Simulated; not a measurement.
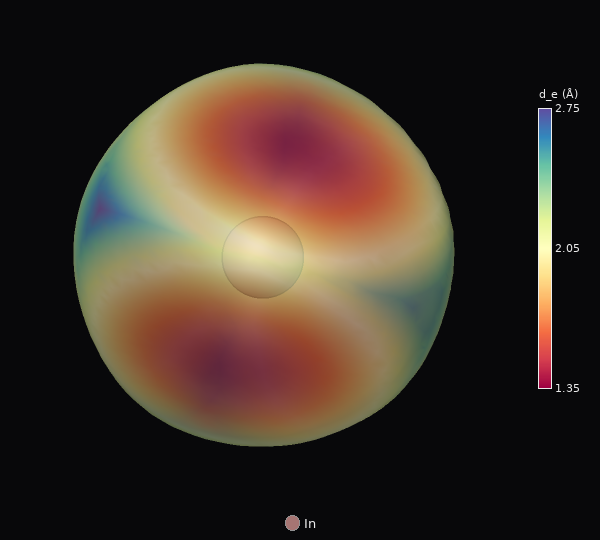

Hirshfeld surface computed for one In atom in InAs (P6_3mc), coloured by d_e.

The surface is where the fragment's share of the procrystal density (the sum of the densities of spherically averaged neutral Hartree-Fock atoms) equals one half. d_i and d_e are the distances from the surface to the nearest nucleus inside and outside. From Rb on the atoms have core potentials, so only their outer electrons count.

Origin of the cell: coordinates from a relaxation in a fixed cell with DFT PBE, scalar-relativistic, plane waves, PAW.

```xyz
4
Lattice="4.3114 0.0000 0.0000 -2.1557 3.7338 0.0000 0.0000 0.0000 7.0888" Properties=species:S:1:pos:R:3 pbc="T T T"
In    2.1557    1.2446    3.5486
In    0.0000    2.4892    0.0042
As    2.1557    1.2446    6.2021
As    0.0000    2.4892    2.6577
```

### What is the shortest distance from the fragment to an atom outside it?

In–As, 2.64 Å.

### How is the surface shared among contacts (nearest atom inside ··· nearest atom outside)?

In···As 100 %. The surface faces 4 neighbours with more than 2 % of its area each: 4 As.

### Give the size and shape of the surface.

It encloses about 19.1 Å³, has an area of about 37 Å² and a globularity of 0.93 (1 for a sphere).

Run time: the PBE relaxation behind this (4 atoms in its input) took 25 s (wall time) on one thread of Intel Xeon Platinum 8488C (Sapphire Rapids). Launch command: `dft run input.yaml --threads 1 --pin off --max-ram 2560MiB --backend cpu --events-out ev --progress --plain --runs-dir out`. The host was shared, and the program was a development build.
